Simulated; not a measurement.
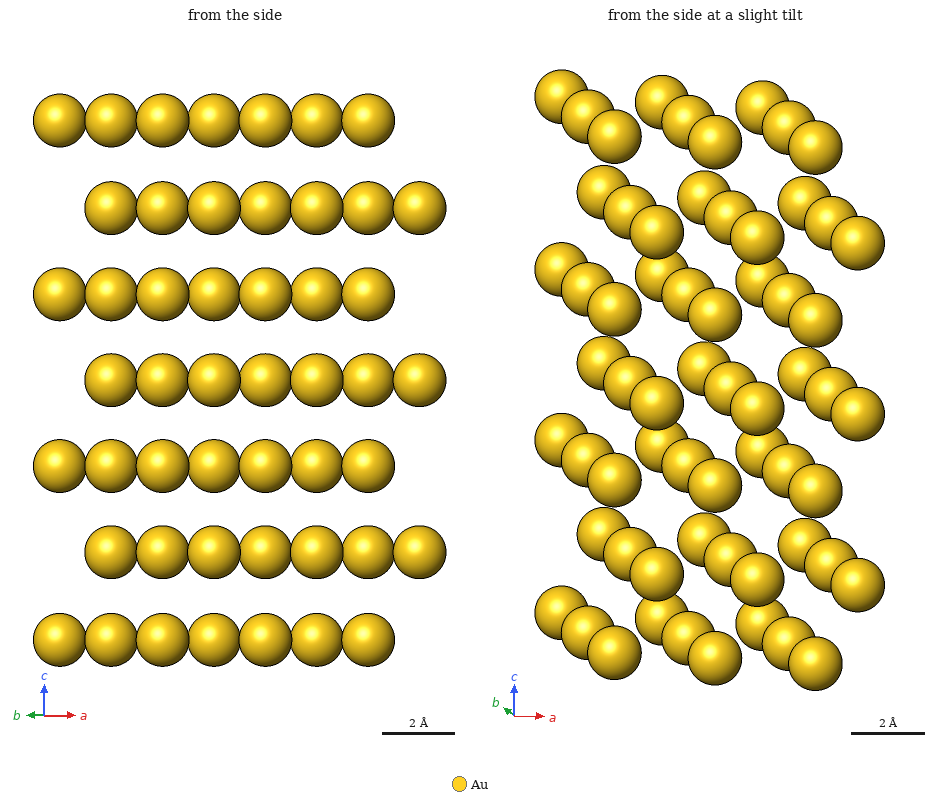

A spheres-only picture of a periodic slab, seen from the side and from the side at a slight tilt. The surface normal points up in side views; the vacuum is left out. 3×3 cells are drawn in the plane, with atoms at the edges repeated.

The cell holds 7 Au. The slab was cut from bulk Au (P6_3/mmc).

> What is its extent along the surface normal?

About 15 Å from the lowest to the highest atom.

> What is the order of the atomic planes, starting from the top?

Seven planes: Au / Au / Au / Au / Au / Au / Au.

> What facet is shown?

(0 0 1).

Method: DFT r2SCAN, scalar-relativistic, plane waves, PAW; plane waves to 500 eV, a 12×12×1 mesh of k-points, Gaussian smearing of 0.1 eV, no spin polarisation.

> How large is the work function at the top and at the bottom?

5.20 eV on both faces.

Provenance: a structure based on an entry of the Crystallography Open Database, from which, or from its relaxed cell, a slab was cut. The atoms were relaxed in a fixed cell with DFT r2SCAN, scalar-relativistic, plane waves, PAW.

Run time: the r2SCAN relaxation behind this (7 atoms in its input) took 2.4 min (wall time) on 2 threads of Arm Neoverse V1, with a peak memory of 1.1 GiB. Command: `dft run input.yaml --threads 2 --pin off --max-ram 5120MiB --backend cpu --events-out ev --progress --plain --runs-dir out`. The host was shared with other jobs. The program was a development build.
